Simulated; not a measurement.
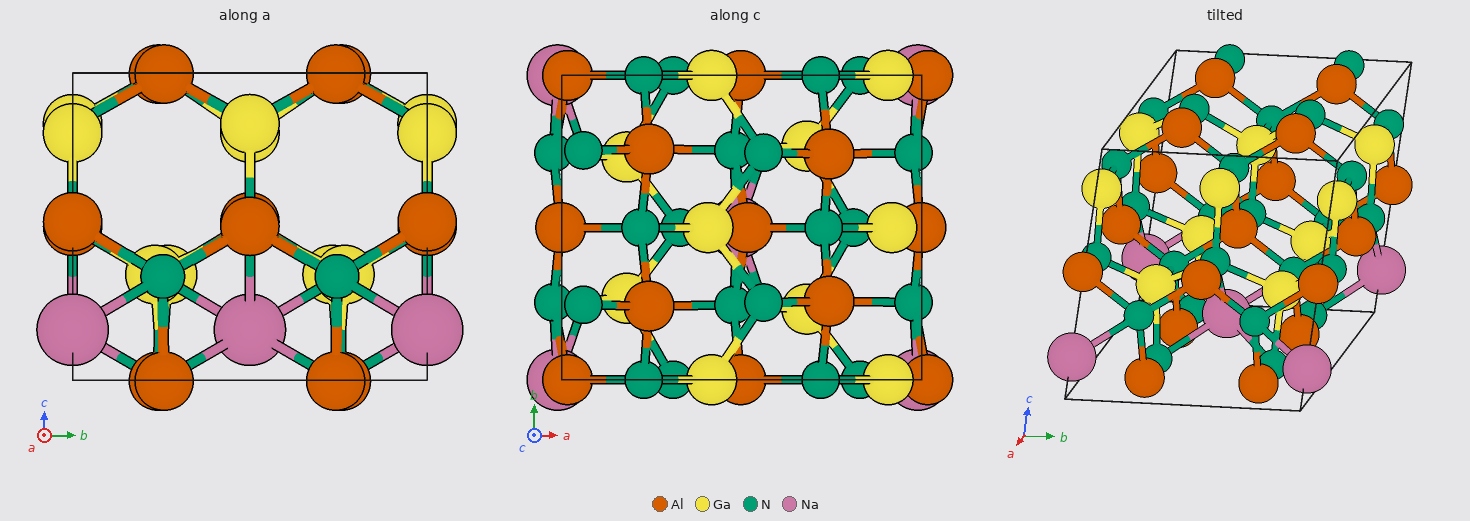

Drawn in the ball-and-stick manner and seen along the a axis, along the c axis and slightly off an axis. The conventional unit cell is outlined; an atom on or near a face, edge or corner is repeated at each equivalent position.

Cell dimensions are a = 10.286 Å, b = 6.344 Å, c = 7.526 Å, α = 90.00°, β = 133.11°, γ = 90.00°.

A stick is drawn for Al–N up to 2.38 Å, Ga–N up to 2.48 Å, N–Na up to 3.03 Å (cut-off distances).

The composition is NaAl4Ga4N8.

Question: State the lattice type.

Answer: Base-centred monoclinic.

Question: What are the neighbours of Al?

Answer: Each Al has four N in a distorted tetrahedral arrangement at about 1.9 to 2.0 Å.

Question: What is the coordination of Ga?

Answer: Each Ga has four N in a distorted tetrahedral arrangement at about 1.8 to 2.1 Å.

Question: What kind of network do the bonds form?

Answer: The bonds build a three-dimensional framework.

Provenance: a structure listed in the Materials Project, repeated into a supercell with a point defect put in. Later steps of the study changed the cell or its atoms. The program was used for an electronic-structure calculation on it.

Run time: a run of the PBE path search behind this (17 atoms in its input) took 89 s of wall time on 4 threads of Intel Xeon Platinum 8488C (Sapphire Rapids), with a peak memory of 0.85 GiB. Command: `dft run input.yaml --threads 4 --pin off --max-ram 8192MiB --backend cpu --events-out ev --progress --plain --runs-dir out`. The host was shared with other jobs. The program was a development build.
